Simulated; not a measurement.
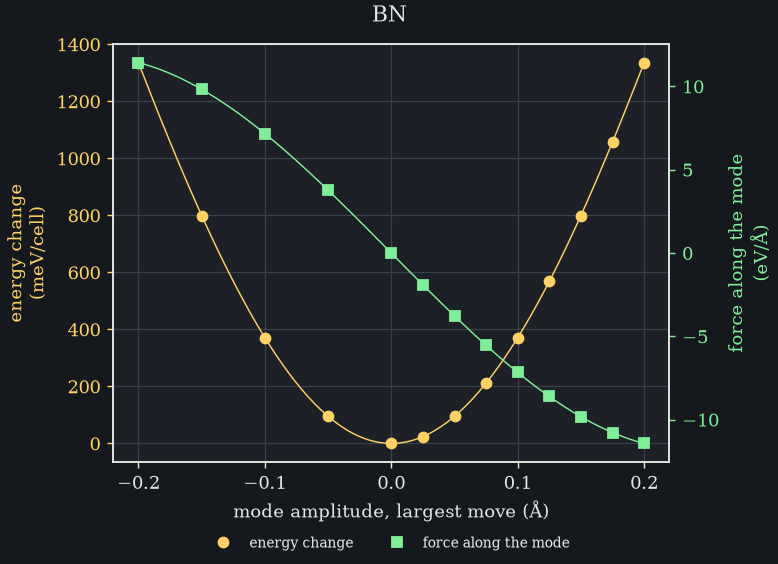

The picture above shows the energy change and force along the mode against mode amplitude for BN, space group F-43m (No. 216).

Structure:
```yaml
crystal:
  lattice:
    - [0.00000, 1.80481, 1.80481]
    - [1.80481, 0.00000, 1.80481]
    - [1.80481, 1.80481, 0.00000]
  atoms:
    - { symbol: B, position: [0.00000, 0.00000, 0.00000] }
    - { symbol: N, position: [0.75000, 0.75000, 0.75000] }
```

Displacement pattern for amplitude 1 (x, y, z for each atom, in the order of the cell):
| atom | x | y | z |
| --- | --- | --- | --- |
| B1 | 1.00 | 0.00 | 0.00 |
| N2 | −0.77 | 0.00 | 0.00 |

Method: a normal mode of the cell frozen into a crystal at growing amplitude, by plane-wave density functional theory with PAW datasets, free energies less that of the undisturbed cell; scalar-relativistic. Level: r2SCAN, no spin polarisation.

- wave cutoff: 500 eV
- k mesh: 12×12×12
- occupations: Gaussian
- smearing width: 0.05 eV
- k shift: (0, 0, 0) (mesh steps)
- start: relaxed

The points at mode amplitude −0.15, −0.05, 0.1 and 0.2 follow from computed ones by symmetry.

> Does the undistorted structure sit at the bottom of the curve?

Yes: the energy rises on both sides of the starting structure, which is therefore a minimum along this path.

> How does the force along the mode vary with mode amplitude?

It falls from 11.4 eV/Å at mode amplitude −0.200 Å to −11.4 eV/Å at 0.200 Å, and changes sign near 0.000 Å.

> What does the calculation give for the harmonic force constant k (E = k x²/2 near the start)?

76.7 eV/Å².

> What does the calculation give for the phonon wavenumber?

1040 cm⁻¹.

Timing: 9 of the runs behind this (r2SCAN single point; inputs of 2 atoms) took 0.91 to 4 s of wall time each (median 3.5 s), on 1 to 2 threads of Intel Xeon 6975P-C (Granite Rapids) or virtual AMD Turin (Zen 5). Launch command of the longest: `dft run input.yaml --threads 2 --pin off --max-ram 5120MiB --backend cpu --events-out ev --progress --plain --runs-dir out`. The hosts were shared, and the program was a development build.
